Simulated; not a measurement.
## Single-point calculation, with input and output: WO₂ (part 2 of 2)

The same run, continued: WO₂ (slab, 18 atoms in the cell); DFT PBEsol, scalar-relativistic, plane waves, PAW, no spin polarisation; cutoff 420 eV, 13×7×1 k-mesh, Gaussian smearing of 0.1 eV. The structure derives from an entry of the Crystallography Open Database. It belongs to a series of runs on one base structure; here: (1 0 0) slab cut from the bulk.

Geometry of the input (Å; fractional positions):
```
2.6697  0.0000  0.0000
0.0000  4.9552  0.0000
0.0000  0.0000  29.5650
O  0.5000  0.2197  0.2537
W  0.0000  0.0000  0.2905
O  0.5000  0.7803  0.3273
O  0.0000  0.2803  0.3375
W  0.5000  0.5000  0.3743
O  0.0000  0.7197  0.4111
O  0.5000  0.2197  0.4213
W  0.0000  0.0000  0.4581
O  0.5000  0.7803  0.4949
O  0.0000  0.2803  0.5051
W  0.5000  0.5000  0.5419
O  0.0000  0.7197  0.5787
O  0.5000  0.2197  0.5889
W  0.0000  0.0000  0.6257
O  0.5000  0.7803  0.6625
O  0.0000  0.2803  0.6727
W  0.5000  0.5000  0.7095
O  0.0000  0.7197  0.7463
```

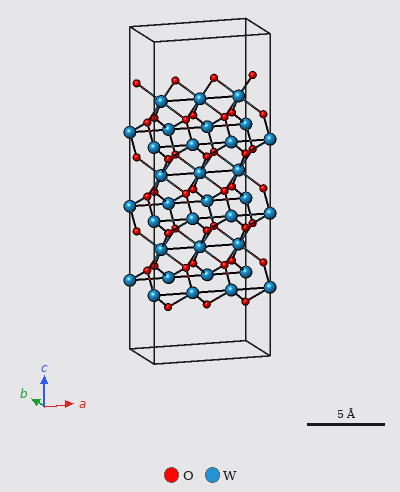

*The structure (ball-and-stick view of the 3 × 1 repeat of the cell, with the vacuum cut short, seen slightly off an axis). An atom can appear more than once, as a periodic image.*

What the program printed, continued:
```
SCF iter   1: F=—  HF=-68269.602129 eV  |F-HF|=—  |Δ(HF+E_count)|=         —  Δρ=1.68e-2  dr2=7.79e0  ethr=1.77e-3  p=-0.000 e·Å  D=-3.27e-14 V/Å  ΔV_dip=0.00 eV  dr2_dipole=1.86e-6  V_vac-E_F(+/−)=5.76/5.76 eV  ⟨swp⟩=7.0  Hψ=12339  notcnv=0  defer=22
efield: sawtooth ramp at fractional position 0.9800 (placed from the atoms, in the widest stretch of the axis that holds none; the zero of the levels goes with the place), width 0.0400; the density the first Hamiltonian is built on has a dipole p = -0.000 e·Å; the dipole correction subtracts the counter field D = -3.27e-14 V/Å, which shifts the + side's vacuum level by +0.00 eV against the − side's; the planar-averaged density in the ramp window peaks in size at 9.3e-6 e/Å³
preconditioner: auto → LDOS  [metal: Δε(μ)=0.008 eV  Ē_g=10.684 eV  σ=0.100 eV  W_gap=0.05  n_scr=60 (ndim 8)  ℏωp=19.5 eV  f_vac=0.463  D(μ)=7.51/eV (n_scr^D=42)  β→1.0]
SCF iter   2: F=—  HF=-68269.378459 eV  |F-HF|=—  |Δ(HF+E_count)|=   2.24e-1  Δρ=1.23e-2  dr2=5.29e-1  ethr=1.77e-3  p=-0.000 e·Å  D=-9.06e-5 V/Å  ΔV_dip=0.00 eV  dr2_dipole=2.78e-7  V_vac-E_F(+/−)=5.64/5.64 eV  ⟨swp⟩=2.0  Hψ=4451  notcnv=0  defer=257
SCF iter   3: F=—  HF=-68269.306686 eV  |F-HF|=—  |Δ(HF+E_count)|=   7.18e-2  Δρ=5.16e-3  dr2=1.42e-1  ethr=3.39e-4  p=0.000 e·Å  D=8.29e-5 V/Å  ΔV_dip=-0.00 eV  dr2_dipole=2.25e-6  V_vac-E_F(+/−)=5.62/5.62 eV  ⟨swp⟩=2.0  Hψ=4190  notcnv=0  defer=257
SCF iter   4: F=—  HF=-68269.288788 eV  |F-HF|=—  |Δ(HF+E_count)|=   1.79e-2  Δρ=7.34e-4  dr2=3.57e-3  ethr=9.09e-5  p=0.000 e·Å  D=1.06e-5 V/Å  ΔV_dip=-0.00 eV  dr2_dipole=4.95e-7  V_vac-E_F(+/−)=5.60/5.60 eV  ⟨swp⟩=2.0  Hψ=3807  notcnv=0  defer=257
SCF iter   5: F=—  HF=-68269.289726 eV  |F-HF|=—  |Δ(HF+E_count)|=   9.39e-4  Δρ=2.31e-4  dr2=2.44e-4  ethr=2.29e-6  p=-0.000 e·Å  D=-8.34e-6 V/Å  ΔV_dip=0.00 eV  dr2_dipole=4.03e-7  V_vac-E_F(+/−)=5.59/5.59 eV  ⟨swp⟩=2.4  Hψ=4090  notcnv=0  defer=257
SCF iter   6: F=—  HF=-68269.289927 eV  |F-HF|=—  |Δ(HF+E_count)|=   2.00e-4  Δρ=6.19e-5  dr2=1.59e-5  ethr=1.56e-7  p=0.000 e·Å  D=3.43e-6 V/Å  ΔV_dip=-0.00 eV  dr2_dipole=2.14e-8  V_vac-E_F(+/−)=5.59/5.59 eV  ⟨swp⟩=2.1  Hψ=3844  notcnv=0  defer=257
SCF iter   7: F=—  HF=-68269.289359 eV  |F-HF|=—  |Δ(HF+E_count)|=   5.68e-4  Δρ=2.44e-5  dr2=2.58e-6  ethr=1.02e-8  p=-0.000 e·Å  D=-1.18e-6 V/Å  ΔV_dip=0.00 eV  dr2_dipole=6.87e-13  V_vac-E_F(+/−)=5.58/5.58 eV  ⟨swp⟩=2.1  Hψ=4156  notcnv=0  defer=257
SCF iter   8: F=—  HF=-68269.289363 eV  |F-HF|=—  |Δ(HF+E_count)|=   4.42e-6  Δρ=8.41e-6  dr2=2.82e-7  ethr=1.66e-9  p=-0.000 e·Å  D=-9.66e-7 V/Å  ΔV_dip=0.00 eV  dr2_dipole=8.53e-10  V_vac-E_F(+/−)=5.58/5.58 eV  ⟨swp⟩=2.0  Hψ=3646  notcnv=0  defer=257
SCF iter   9: F=-68269.289364 eV  HF=-68269.289364 eV  |F-HF|=1.65e-7  |Δ(HF+E_count)|=   7.91e-7  Δρ=2.40e-6  dr2=2.51e-8  ethr=6.41e-11  p=0.000 e·Å  D=3.93e-8 V/Å  ΔV_dip=-0.00 eV  dr2_dipole=2.48e-17  V_vac-E_F(+/−)=5.58/5.58 eV  ⟨swp⟩=21.7  Hψ=25568  notcnv=0
SCF 1 converged in 9 iterations: F = -68269.289364 eV  dr2 = 2.51e-8
  greatest PAW one-centre occupation: 1.000 electrons in one spin orbital (limit 2), on the W atom at site 7 (counted from 0), in its partial waves of l = 0
WARN: The output density's exchange-correlation potential varies sharply where the density is thin. Do not read a vacuum level from v_tot or v_xc, or from such a field of the output density. On a cell that repeats whose density bears no net charge and no dipole along the vacuum's axis use v_es (v_loc + v_h of the components); under efield.dipole_correction with no amplitude use v_es + v_field, which holds any external_charges[].barrier, or the levels of the report's work_function block, which leave it out; under a non-zero efield.amplitude the vacuum is tilted and has no level; on a cell that repeats and bears such a dipole with no correction it is tilted too, and efield.dipole_correction with no amplitude gives each side of its ramp a level where efield: is served; in a cell that repeats whose density bears a net charge (total_charge, or a fill off its count) it is curved and has none; of a slab under crystal.periodic whose density bears no net charge use v_es, which has a level on each side, short of where the two are joined; of another it falls or rises all the way out and has none; of a slab beside external_charges read slab_vacuum_level instead, which it has where they leave it neutral. The grid or the basis barely resolves most such structure, and the values can differ between equally converged runs; as a rule a tighter scf.convergence.dr2_threshold does not remove it. Where the density itself ripples (under the LDA too) a higher basis.ecutwfc lessens it. The files hold the spikes' plane waves up to the density's cutoff. Files: v_tot_of_output_density and the like, and their columns of v_z.tsv (output.write_potential); v_xc_of_output_density and the like, and their columns of v_comp_z.tsv (output.write_potential_components). Measured: with its Gaussian average of σ = 0.25 Å subtracted twice, the exchange-correlation potential is over 0.1 eV at 777 of the grid points where the equally averaged density (valence and model cores) is under 1e-3 e/Å³, and 0.274 eV at the most among them, at an averaged density of 6.3e-7 e/Å³. The input density's (outcome.potential() and, of a run that writes arrays, v_tot and v_xc) is over 0.1 eV, so measured, at 619 points of its own thin density, 0.201 eV at the most. See output.write_potential in the manual, Limitations
SCF converged after 9 iterations
Free energy (F): -68269.289364 eV
Harris-Foulkes:  -68269.289364 eV  (|F-HF|=1.65e-7)
Internal energy: -68269.255939 eV  (E = F + TS)
E sigma→0 (E₀):  -68269.272652 eV
Entropy (-TS):   -0.033425 eV (-1.857 meV/atom)
Fermi energy:    4.592844 eV
Dipole field:    D = 0.000000 V/Å  (p = 0.000000 e·Å, saw-weighted, corrected)
Work function:   Φ+ = 5.5845 eV   Φ− = 5.5845 eV
Levels:          The Fermi level and band energies are counted from a zero that moves with the ramp; work functions are not
--- Per-component energies (eV) ---
  E_band       = -2532.047721
  E_kinetic    = 4792.032794
  E_local      = -210797.340084  (includes V_loc(G=0)·N_el)
  E_nonlocal   = 596.491608
  E_hartree    = 103302.103399
  E_xc         = -2453.552897
  E_vxc        = -2537.796973  (∫ρ·V_xc dr)
  E_paw        = -52443.414963  (= ΣΔE_a)
  E_vpaw       = -1189.674713  (= ΣTr[D̂ρ^β])
  E_aug_tail   = 0.028966  (compensation charges beyond the density's cutoff)
  E_efield     = 0.000000  (sawtooth field / dipole correction)
  E_vefield    = 0.000000  (∫n·V_field dr)
  E_ewald      = 88732.641029
  E_core_change = 1.754208  (= ΣΔE_core)
  E_smearing   = -0.033425  (= −TS)
  E_closure    = -0.000000  (closes the sum)
  Σ components = -68269.289364   (vs F -68269.289364, Δ=0.00e0)
--- Forces (eV/Å), atoms counted from 1 ---
  atom   1  O      0.00000000    -2.52317107     1.67204525
  atom   2  W      0.00000000     4.51262236    -0.97905787
  atom   3  O      0.00000000    -0.78243633     0.04758053
  atom   4  O      0.00000000    -1.07945135    -0.56059091
  atom   5  W      0.00000000    -0.06217143    -0.19483238
  atom   6  O      0.00000000    -0.05910089    -0.05978516
  atom   7  O      0.00000000    -0.03420191     0.00758414
  atom   8  W      0.00000000     0.13689106     0.05580323
  atom   9  O      0.00000000    -0.10898758     0.09789818
  atom  10  O      0.00000000    -0.10899463    -0.09790215
  atom  11  W      0.00000000     0.13689150    -0.05579942
  atom  12  O      0.00000000    -0.03420668    -0.00758770
  atom  13  O      0.00000000    -0.05909433     0.05978561
  atom  14  W      0.00000000    -0.06217346     0.19483542
  atom  15  O      0.00000000    -1.07944836     0.56058423
  atom  16  O      0.00000000    -0.78244068    -0.04758597
  atom  17  W      0.00000000     4.51261417     0.97906622
  atom  18  O      0.00000000    -2.52317186    -1.67203766
  max |Σ_I F_I| component: 3.15e-5 eV/Å
--- Stress (GPa, compression-positive) ---
       -0.981378       0.000000       0.000000
        0.000000      -3.595017       0.000005
        0.000000       0.000005      -2.362212
  P = ⅓ Tr σ = -2.3129 GPa (-23.129 kbar)
--- Band table (eV; the first three rows and the last of 28) ---
  k-point 0: bands = ["-70.8941", "-70.8941", "-70.8036", "-70.8036", "-70.7673", "-70.7656", "-35.4478", "-35.4478", "-35.2747", "-35.2718", "-35.2576", "-35.2551", "-35.1834", "-35.1819", "-35.1082", "-35.1063", "-35.0818", "-35.0818", "-34.4796", "-34.4796", "-34.4664", "-34.4663", "-34.4195", "-34.4096", "-16.7464", "-16.5366", "-16.1013", "-15.7856", "-15.7126", "-15.6133", "-15.3545", "-15.1455", "-14.9708", "-14.8744", "-13.4235", "-13.4225", "-5.1325", "-4.7221", "-4.5728", "-4.2918", "-3.8769", "-3.7818", "-3.6084", "-3.4388", "-2.6297", "-2.5295", "-2.4006", "-1.6999", "-1.6132", "-1.5140", "-1.2007", "-1.1976", "-1.0193", "-1.0190", "-0.6963", "-0.6848", "-0.3720", "-0.1459", "0.0100", "0.4645", "0.4785", "0.5395", "0.5837", "0.6508", "0.7052", "0.9451", "1.0295", "1.1337", "1.1788", "1.4293", "1.6587", "1.7414", "2.1565", "2.1638", "2.2321", "2.2345", "3.0590", "3.0606", "4.3077", "4.9117", "5.2885", "5.3692", "5.8675", "5.9780", "5.9858", "6.2877", "6.3081", "6.6827", "6.6856", "6.6979", "7.4345", "8.0438", "8.3522", "8.5715", "8.8294", "9.0694"]
  k-point 1: bands = ["-70.8941", "-70.8941", "-70.8036", "-70.8036", "-70.7673", "-70.7657", "-35.4480", "-35.4480", "-35.2750", "-35.2737", "-35.2571", "-35.2565", "-35.1825", "-35.1818", "-35.1075", "-35.1062", "-35.0814", "-35.0814", "-34.4792", "-34.4792", "-34.4667", "-34.4666", "-34.4191", "-34.4101", "-16.6798", "-16.5081", "-16.1421", "-15.8040", "-15.6833", "-15.6647", "-15.2930", "-15.2216", "-14.9286", "-14.9276", "-13.4249", "-13.4246", "-5.0547", "-4.8551", "-4.4239", "-4.4042", "-3.7484", "-3.6813", "-3.6703", "-3.3238", "-2.5870", "-2.4587", "-2.3723", "-1.7159", "-1.6291", "-1.3564", "-1.2062", "-1.2005", "-1.0249", "-1.0210", "-0.6922", "-0.6916", "-0.4154", "-0.2431", "-0.0400", "0.3080", "0.3200", "0.4002", "0.5144", "0.5298", "0.7783", "0.8086", "1.0235", "1.0923", "1.1452", "1.3342", "1.6505", "1.7325", "2.1583", "2.1602", "2.2235", "2.2308", "3.0647", "3.0661", "4.5478", "5.0240", "5.3581", "5.5032", "5.9862", "5.9874", "5.9931", "6.2936", "6.3103", "6.6893", "6.6943", "6.7132", "7.3569", "7.8635", "8.4791", "8.6039", "9.0153", "9.1181"]
  k-point 2: bands = ["-70.8941", "-70.8941", "-70.8036", "-70.8036", "-70.7670", "-70.7659", "-35.4487", "-35.4487", "-35.2768", "-35.2763", "-35.2586", "-35.2572", "-35.1811", "-35.1808", "-35.1062", "-35.1056", "-35.0805", "-35.0805", "-34.4783", "-34.4783", "-34.4674", "-34.4674", "-34.4180", "-34.4117", "-16.4947", "-16.4266", "-16.2001", "-15.9316", "-15.7301", "-15.6481", "-15.2994", "-15.2473", "-14.9771", "-14.9231", "-13.4292", "-13.4290", "-4.9268", "-4.9255", "-4.5373", "-4.3610", "-3.6769", "-3.6761", "-3.3376", "-2.9650", "-2.4366", "-2.4154", "-2.2081", "-1.6849", "-1.5142", "-1.2137", "-1.2137", "-1.1943", "-1.0359", "-1.0270", "-0.7938", "-0.7809", "-0.6963", "-0.6931", "-0.1857", "-0.0821", "0.1629", "0.1881", "0.4549", "0.5033", "0.5917", "0.8613", "0.9263", "0.9854", "1.0986", "1.1316", "1.6666", "1.6778", "2.1584", "2.1592", "2.1912", "2.2372", "3.0790", "3.0800", "5.0260", "5.2165", "5.5745", "5.8629", "5.9983", "5.9986", "6.2571", "6.3019", "6.3177", "6.6876", "6.7022", "6.7333", "7.1155", "7.3699", "8.7587", "8.8949", "9.2608", "9.3324"]
  k-point 27: bands = ["-70.8116", "-70.8116", "-70.7197", "-70.7197", "-70.6829", "-70.6829", "-35.6764", "-35.6764", "-35.6664", "-35.6664", "-35.6194", "-35.6192", "-35.3206", "-35.3206", "-35.1223", "-35.1223", "-35.1171", "-35.1170", "-34.9792", "-34.9792", "-34.9007", "-34.9007", "-34.8765", "-34.8765", "-15.7597", "-15.7554", "-15.5937", "-15.5930", "-15.3143", "-15.3094", "-14.8910", "-14.8803", "-14.5645", "-14.5462", "-13.0337", "-13.0336", "-4.2747", "-4.2487", "-4.1791", "-4.1267", "-4.0313", "-3.9687", "-3.7816", "-3.6807", "-3.5668", "-3.4668", "-3.1143", "-3.0283", "-2.7274", "-2.6376", "-2.2777", "-2.1859", "-1.8485", "-1.7426", "-1.0898", "-1.0740", "-0.8923", "-0.8405", "-0.5580", "-0.4940", "-0.2164", "-0.1630", "0.1891", "0.1913", "0.3364", "0.4312", "0.6337", "0.6435", "0.9710", "0.9714", "1.2830", "1.2859", "3.3311", "3.4400", "3.7417", "3.8271", "4.2760", "4.3338", "4.9256", "4.9415", "5.5967", "5.6207", "5.9947", "6.0546", "6.5357", "6.5375", "8.5587", "8.6375", "8.6583", "8.7193", "8.9314", "8.9565", "9.1292", "9.1511", "9.6606", "9.7155"]
```

Summary:

| quantity | value |
| --- | --- |
| outcome | converged |
| electrons treated | 156 |
| free energy | −68269.2894 eV |
| work function, top face | 5.58 eV |
| work function, bottom face | 5.58 eV |
| Fermi energy | 4.593 eV |
| gap on the k-point mesh | none (metallic) |
| work function (upper face) | 5.58 eV |
| largest force (length of the vector) | 4.618 eV/Å |
| hardware | 2 threads of Arm Neoverse V2, 24 GiB of memory available, shared host |
| wall time | 79 s (CPU time 2.6 min) |
| peak memory | 1.1 GiB |

Remarks:

Warnings of the run: the exchange-correlation potential is rough where the density is thin. Spin–orbit coupling is left out, which matters for W.
